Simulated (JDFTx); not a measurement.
# Geometry relaxation of BN (part 2 of 2)

The same run, continued: BN (P6₃/mmc, 4 atoms in the cell); Kohn-Sham DFT of a periodic cell, PBE with D3(BJ), PseudoDojo-SR-PBE-0.5-standard, no spin polarisation (JDFTx 1.7.0 (patched build)); cutoff 1142.88 eV, 12×12×4 k-mesh, fermi-dirac of 0.05 eV. The structure derives from an entry of the Crystallography Open Database.

What the program printed, continued:
```
# Strain tensor in Cartesian coordinates:
[   0.00276143            0            0  ]
[            0   0.00276143            0  ]
[            0            0 -0.000163084  ]

# Stress tensor in Cartesian coordinates [Eh/a0^3]:
[ -2.44179e-06            0            0  ]
[            0 -2.44179e-06            0  ]
[            0            0   4.4543e-06  ]

# Ionic positions in lattice coordinates:
ion N   0.666666666666667   0.333333333333333   0.250000000000000 1
ion N   0.333333333333333   0.666666666666667   0.750000000000000 1
ion B   0.666666666666667   0.333333333333333   0.750000000000000 1
ion B   0.333333333333333   0.666666666666667   0.250000000000000 1

# Forces in Cartesian coordinates:
force N   0.000000000000000   0.000000000000000   0.000000000000000 1
force N  -0.000000000000000   0.000000000000000   0.000000000000000 1
force B   0.000000000000000   0.000000000000000   0.000000000000000 1
force B   0.000000000000000   0.000000000000000   0.000000000000000 1

# Energy components:
   Eewald =      -18.3847955971396253
       EH =        8.1764233997948850
     Eloc =      -24.5231343341213588
      Enl =       -2.1402479791079303
     EvdW =       -0.0207535435041908
      Exc =       -8.6729530160700072
 Exc_core =        0.9853456887150751
       KE =       18.7295660397249968
-------------------------------------
     Etot =      -25.8505493417081560
       TS =        0.0000000000000002
-------------------------------------
        F =      -25.8505493417081560

LatticeMinimize: Iter:   2  F: -25.850549341708156  |grad|_K:  2.201e-04  alpha:  1.000e+00  linmin: -6.469e-01

#--- Lowdin population analysis ---
# oxidation-state N -0.387 -0.387
# oxidation-state B +0.442 +0.442

Computing DFT-D3 correction:
# coordination-number N 3.149 3.149
# coordination-number B 3.354 3.354
# diagonal-C6 N 15.61 15.61
# diagonal-C6 B 31.44 31.44
EvdW_6 =   -0.014677
EvdW_8 =   -0.006077

-------- Electronic minimization -----------
Will mix electronic density at each iteration.
	FillingsUpdate:  mu: +0.230600792  nElectrons: 16.000000
	FillingsUpdate:  mu: +0.230627106  nElectrons: 16.000000
SCF: Cycle:  0   F: -25.850549499915225   dF: -1.614e-08   |Residual|: 3.982e-05   |deigs|: 2.260e-05
	FillingsUpdate:  mu: +0.230618883  nElectrons: 16.000000
SCF: Cycle:  1   F: -25.850549509672117   dF: -9.757e-09   |Residual|: 2.389e-05   |deigs|: 1.871e-05
	FillingsUpdate:  mu: +0.230615300  nElectrons: 16.000000
SCF: Cycle:  2   F: -25.850549510635673   dF: -9.636e-10   |Residual|: 1.030e-05   |deigs|: 1.739e-05
	FillingsUpdate:  mu: +0.230615742  nElectrons: 16.000000
SCF: Cycle:  3   F: -25.850549510768900   dF: -1.332e-10   |Residual|: 5.869e-06   |deigs|: 1.821e-05
SCF: Converged (|Delta E|<1.000000e-09 for 2 iters).

Setting wave functions to eigenvectors of Hamiltonian

Computing DFT-D3 correction:
# coordination-number N 3.149 3.149
# coordination-number B 3.354 3.354
# diagonal-C6 N 15.61 15.61
# diagonal-C6 B 31.44 31.44
EvdW_6 =   -0.014677
EvdW_8 =   -0.006077
# Lattice vectors:
R =
[      4.73433     -2.36716            0  ]
[            0      4.10005            0  ]
[            0            0      12.5361  ]
unit cell volume = 243.337

# Strain tensor in Cartesian coordinates:
[   0.00282487            0            0  ]
[            0   0.00282487            0  ]
[            0            0 -0.000284432  ]

# Stress tensor in Cartesian coordinates [Eh/a0^3]:
[  -3.4529e-07            0            0  ]
[            0  -3.4529e-07            0  ]
[            0            0  4.25581e-06  ]

# Ionic positions in lattice coordinates:
ion N   0.666666666666667   0.333333333333333   0.250000000000000 1
ion N   0.333333333333333   0.666666666666667   0.750000000000000 1
ion B   0.666666666666667   0.333333333333333   0.750000000000000 1
ion B   0.333333333333333   0.666666666666667   0.250000000000000 1

# Forces in Cartesian coordinates:
force N  -0.000000000000000  -0.000000000000000  -0.000000000000000 1
force N  -0.000000000000000   0.000000000000000   0.000000000000000 1
force B   0.000000000000000   0.000000000000000   0.000000000000000 1
force B   0.000000000000000  -0.000000000000000  -0.000000000000000 1

# Energy components:
   Eewald =      -18.3876248649809142
       EH =        8.1738800101857247
     Eloc =      -24.5172178458650301
      Enl =       -2.1400756356705060
     EvdW =       -0.0207539829820790
      Exc =       -8.6727087689739317
 Exc_core =        0.9853456868391554
       KE =       18.7286058906786863
-------------------------------------
     Etot =      -25.8505495107689001
       TS =        0.0000000000000002
-------------------------------------
        F =      -25.8505495107689001

LatticeMinimize: Iter:   3  F: -25.850549510768900  |grad|_K:  1.673e-04  alpha:  1.000e+00  linmin: -8.673e-01

#--- Lowdin population analysis ---
# oxidation-state N -0.387 -0.387
# oxidation-state B +0.442 +0.442

Computing DFT-D3 correction:
# coordination-number N 3.149 3.149
# coordination-number B 3.354 3.354
# diagonal-C6 N 15.61 15.61
# diagonal-C6 B 31.44 31.44
EvdW_6 =   -0.014679
EvdW_8 =   -0.006078

-------- Electronic minimization -----------
Will mix electronic density at each iteration.
	FillingsUpdate:  mu: +0.230615742  nElectrons: 16.000000
	FillingsUpdate:  mu: +0.230680579  nElectrons: 16.000000
SCF: Cycle:  0   F: -25.850549649052862   dF: -1.051e-08   |Residual|: 2.468e-05   |deigs|: 1.699e-05
	FillingsUpdate:  mu: +0.230675378  nElectrons: 16.000000
SCF: Cycle:  1   F: -25.850549659096959   dF: -1.004e-08   |Residual|: 2.746e-05   |deigs|: 5.662e-05
	FillingsUpdate:  mu: +0.230674117  nElectrons: 16.000000
SCF: Cycle:  2   F: -25.850549659855680   dF: -7.587e-10   |Residual|: 2.190e-05   |deigs|: 3.351e-05
	FillingsUpdate:  mu: +0.230673886  nElectrons: 16.000000
SCF: Cycle:  3   F: -25.850549659966163   dF: -1.105e-10   |Residual|: 1.571e-05   |deigs|: 2.145e-05
SCF: Converged (|Delta E|<1.000000e-09 for 2 iters).

Setting wave functions to eigenvectors of Hamiltonian

Computing DFT-D3 correction:
# coordination-number N 3.149 3.149
# coordination-number B 3.354 3.354
# diagonal-C6 N 15.61 15.61
# diagonal-C6 B 31.44 31.44
EvdW_6 =   -0.014679
EvdW_8 =   -0.006078
LatticeMinimize: 	Wolfe criterion not satisfied: alpha: 1  (E-E0)/|gdotd0|: -0.98538  gdotd/gdotd0: 0.934995 (taking cubic step)

Computing DFT-D3 correction:
# coordination-number N 3.149 3.149
# coordination-number B 3.354 3.354
# diagonal-C6 N 15.61 15.61
# diagonal-C6 B 31.44 31.44
EvdW_6 =   -0.014683
EvdW_8 =   -0.006081

-------- Electronic minimization -----------
Will mix electronic density at each iteration.
	FillingsUpdate:  mu: +0.230673886  nElectrons: 16.000000
	FillingsUpdate:  mu: +0.230801569  nElectrons: 16.000000
SCF: Cycle:  0   F: -25.850549926072443   dF: -7.354e-08   |Residual|: 7.487e-05   |deigs|: 1.823e-05
	FillingsUpdate:  mu: +0.230787943  nElectrons: 16.000000
SCF: Cycle:  1   F: -25.850549936552301   dF: -1.048e-08   |Residual|: 3.325e-05   |deigs|: 2.000e-05
	FillingsUpdate:  mu: +0.230784480  nElectrons: 16.000000
SCF: Cycle:  2   F: -25.850549937645507   dF: -1.093e-09   |Residual|: 1.651e-05   |deigs|: 1.684e-05
	FillingsUpdate:  mu: +0.230783442  nElectrons: 16.000000
SCF: Cycle:  3   F: -25.850549937910110   dF: -2.646e-10   |Residual|: 2.908e-06   |deigs|: 1.753e-05
	FillingsUpdate:  mu: +0.230782950  nElectrons: 16.000000
SCF: Cycle:  4   F: -25.850549937950742   dF: -4.063e-11   |Residual|: 2.098e-06   |deigs|: 1.673e-05
SCF: Converged (|Delta E|<1.000000e-09 for 2 iters).

Setting wave functions to eigenvectors of Hamiltonian

Computing DFT-D3 correction:
# coordination-number N 3.149 3.149
# coordination-number B 3.354 3.354
# diagonal-C6 N 15.61 15.61
# diagonal-C6 B 31.44 31.44
EvdW_6 =   -0.014683
EvdW_8 =   -0.006081
# Lattice vectors:
R =
[      4.73447     -2.36724            0  ]
[            0      4.10017            0  ]
[            0            0      12.5307  ]
unit cell volume = 243.247

# Strain tensor in Cartesian coordinates:
[    0.0028556            0            0  ]
[            0    0.0028556            0  ]
[            0            0 -0.000717914  ]

# Stress tensor in Cartesian coordinates [Eh/a0^3]:
[  9.94415e-07            0            0  ]
[            0  9.94415e-07            0  ]
[            0            0  3.89251e-06  ]

# Ionic positions in lattice coordinates:
ion N   0.666666666666667   0.333333333333333   0.250000000000000 1
ion N   0.333333333333333   0.666666666666667   0.750000000000000 1
ion B   0.666666666666667   0.333333333333333   0.750000000000000 1
ion B   0.333333333333333   0.666666666666667   0.250000000000000 1

# Forces in Cartesian coordinates:
force N  -0.000000000000000   0.000000000000000   0.000000000000000 1
force N   0.000000000000000   0.000000000000000   0.000000000000000 1
force B   0.000000000000000   0.000000000000000   0.000000000000000 1
force B  -0.000000000000000  -0.000000000000000  -0.000000000000000 1

# Energy components:
   Eewald =      -18.3970980198751306
       EH =        8.1669142999937954
     Eloc =      -24.5005663427518385
      Enl =       -2.1400037551751110
     EvdW =       -0.0207636916826537
      Exc =       -8.6726302125891017
 Exc_core =        0.9853456850296067
       KE =       18.7282520990996879
-------------------------------------
     Etot =      -25.8505499379507420
       TS =        0.0000000000000002
-------------------------------------
        F =      -25.8505499379507420

LatticeMinimize: Iter:   4  F: -25.850549937950742  |grad|_K:  1.615e-04  alpha:  3.000e+00  linmin: -9.021e-01
LatticeMinimize: Converged (|Delta F|<1.000000e-06 for 2 iters).

#--- Lowdin population analysis ---
# oxidation-state N -0.387 -0.387
# oxidation-state B +0.442 +0.442

Dumping 'run.eigStats' ...
	eMin: -0.479095 at state 0 ( [ +0.000000 +0.000000 +0.000000 ] spin 0 )
	HOMO: +0.174062 at state 56 ( [ +0.333333 +0.333333 +0.500000 ] spin 0 )
	mu  : +0.230783
	LUMO: +0.332254 at state 18 ( [ +0.000000 +0.500000 +0.000000 ] spin 0 )
	eMax: +0.739107 at state 9 ( [ +0.000000 +0.250000 +0.000000 ] spin 0 )
	HOMO-LUMO gap: +0.158192
	Optical gap  : +0.171384 at state 56 ( [ +0.333333 +0.333333 +0.500000 ] spin 0 )
Done!
```

Trajectory as extended XYZ (Å, eV, eV/Å), 5 frames, from step=0 to step=4:
```
4
Lattice="2.4982 0.0000 0.0000 -1.2491 2.1635 0.0000 0.0000 0.0000 6.6357" Properties=species:S:1:pos:R:3:forces:R:3 step=0 energy=-703.42734
N     1.2491    0.7212    1.6589    0.0000   0.0000   0.0000
N     0.0000    1.4424    4.9768    0.0000   0.0000   0.0000
B     1.2491    0.7212    4.9768    0.0000   0.0000   0.0000
B     0.0000    1.4424    1.6589    0.0000   0.0000   0.0000
4
Lattice="2.4999 0.0000 0.0000 -1.2499 2.1649 0.0000 0.0000 0.0000 6.6355" Properties=species:S:1:pos:R:3:forces:R:3 step=1 energy=-703.42813
N     1.2499    0.7216    1.6589    0.0000   0.0000   0.0000
N     0.0000    1.4433    4.9766    0.0000   0.0000   0.0000
B     1.2499    0.7216    4.9766    0.0000   0.0000   0.0000
B     0.0000    1.4433    1.6589    0.0000   0.0000   0.0000
4
Lattice="2.5051 0.0000 0.0000 -1.2526 2.1695 0.0000 0.0000 0.0000 6.6346" Properties=species:S:1:pos:R:3:forces:R:3 step=2 energy=-703.42928
N     1.2526    0.7232    1.6587    0.0000   0.0000   0.0000
N     0.0000    1.4463    4.9760    0.0000   0.0000   0.0000
B     1.2526    0.7232    4.9760    0.0000   0.0000   0.0000
B     0.0000    1.4463    1.6587    0.0000   0.0000   0.0000
4
Lattice="2.5053 0.0000 0.0000 -1.2526 2.1697 0.0000 0.0000 0.0000 6.6338" Properties=species:S:1:pos:R:3:forces:R:3 step=3 energy=-703.42929
N     1.2527    0.7232    1.6585    0.0000   0.0000   0.0000
N     0.0000    1.4464    4.9754    0.0000   0.0000   0.0000
B     1.2527    0.7232    4.9754    0.0000   0.0000   0.0000
B     0.0000    1.4464    1.6585    0.0000   0.0000   0.0000
4
Lattice="2.5054 0.0000 0.0000 -1.2527 2.1697 0.0000 0.0000 0.0000 6.6310" Properties=species:S:1:pos:R:3:forces:R:3 step=4 energy=-703.42930
N     1.2527    0.7232    1.6577    0.0000   0.0000   0.0000
N     0.0000    1.4465    4.9732    0.0000   0.0000   0.0000
B     1.2527    0.7232    4.9732    0.0000   0.0000   0.0000
B     0.0000    1.4465    1.6577    0.0000   0.0000   0.0000
```

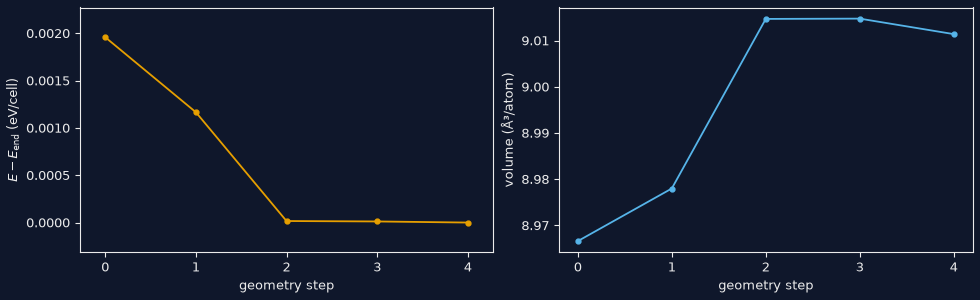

Fig. 1: Progress of the relaxation, step by step (steps are counted from 0). No atom moves by more than 0.005 Å relative to the cell. After 4 geometry steps the energy has fallen by 2.0 meV per cell of the calculation. All forces vanish by symmetry, so only the cell relaxes.

This output came from the following input.

The input:
```
lattice \
    2.4982400000    -1.2491200000     0.0000000000 \
    0.0000000000     2.1635393048     0.0000000000 \
    0.0000000000     0.0000000000     6.6357000000
latt-scale 1.889726124626 1.889726124626 1.889726124626
coords-type Lattice
ion N      0.6666666667     0.3333333333     0.2500000000 1
ion N      0.3333333333     0.6666666667     0.7500000000 1
ion B      0.6666666667     0.3333333333     0.7500000000 1
ion B      0.3333333333     0.6666666667     0.2500000000 1

ion-species pseudo/N.upf
ion-species pseudo/B.upf
elec-cutoff 42 336
elec-ex-corr gga-PBE
van-der-waals D3BJ
kpoint-folding 12 12 4
elec-smearing Fermi 0.0018374661
elec-n-bands 14
electronic-SCF nIterations 100 energyDiffThreshold 1e-09
electronic-minimize nIterations 30 energyDiffThreshold 1e-7
forces-output-coords Cartesian
lattice-minimize nIterations 40 energyDiffThreshold 1e-6

dump-name run.$VAR
dump End Ecomponents EigStats BandEigs Kpoints Forces Stress
```

Launched with:
```bash
jdftx -c 1 -i BN.in -o BN.out
```

Key numbers:

```json
{"quantity": "outcome", "value": "converged"}
{"quantity": "space group (tolerance 0.01 Å)", "value": "P6₃/mmc (194)"}
{"quantity": "electrons treated", "value": "16"}
{"quantity": "free energy", "value": "−703.4293 eV"}
{"quantity": "gap on the k-point mesh", "value": "4.30 eV"}
{"quantity": "pressure", "value": "−0.06 GPa"}
{"quantity": "final volume", "value": "36.05 Å³"}
{"quantity": "largest force (length of the vector) at the end", "value": "under 0.001 eV/Å"}
{"quantity": "final cell", "value": "a = 2.505 Å, b = 2.505 Å, c = 6.631 Å, α = 90.00°, β = 90.00°, γ = 120.00°"}
{"quantity": "hardware", "value": "1 thread of Arm Neoverse V1, 24 GiB of memory available, shared host"}
```
